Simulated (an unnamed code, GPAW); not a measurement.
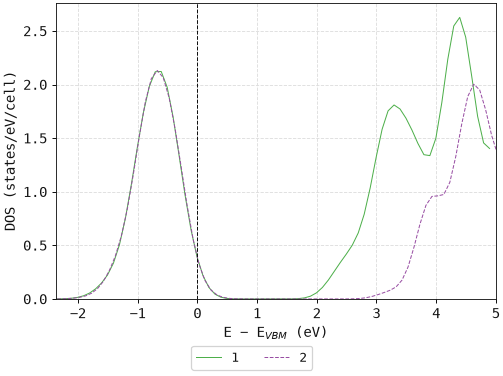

Total densities of states of rocksalt CsH, space group Fm-3m (No. 225), 2 atoms in the primitive cell (cubic a = 6.376 Å), by two methods on the same cell. The DOS curves are built from the levels of the k mesh with Gaussians 0.55 eV wide, which also blur the band edges; ripples of that width can come from the mesh. Each is counted from its own valence-band top.

Which curve is which? The methods: PBEsol (GPAW), HSE06 (unnamed code).

1 is PBEsol (GPAW); 2 is HSE06 (unnamed code). PBEsol (GPAW) gives a gap of 2.14 eV and HSE06 (unnamed code) gives a gap of 3.26 eV.

Settings. PBEsol (GPAW): PAW data sets generated in the run's folder for this functional, no spin polarisation, no spin-orbit coupling, 7×7×7 k mesh, 600 eV cutoff, Fermi-Dirac smearing of 0.05 eV (GPAW). HSE06 (unnamed code): unnamed-code PAW, no spin polarisation, no spin-orbit coupling, 6×6×6 k mesh, 420 eV cutoff, Fermi-Dirac smearing of 0.05 eV (unnamed code).

Gaps are the smallest over all k points computed. The two runs differ in program as well. Spin-orbit coupling is left out, which matters for Cs. HSE06 (unnamed code): the PAW data sets were made with another functional. PBEsol (GPAW): the mesh misses the band edges, which the band path finds closer together. LDA, GGA and most meta-GGA functionals understate gaps.

Wall time with 2 atoms in the input: HSE06 band structure in the unnamed code, 58 s on one NVIDIA H100 GPU, with 2 threads of AMD EPYC 7R13 (Zen 3). The hosts were shared, and the unnamed code was a development build.
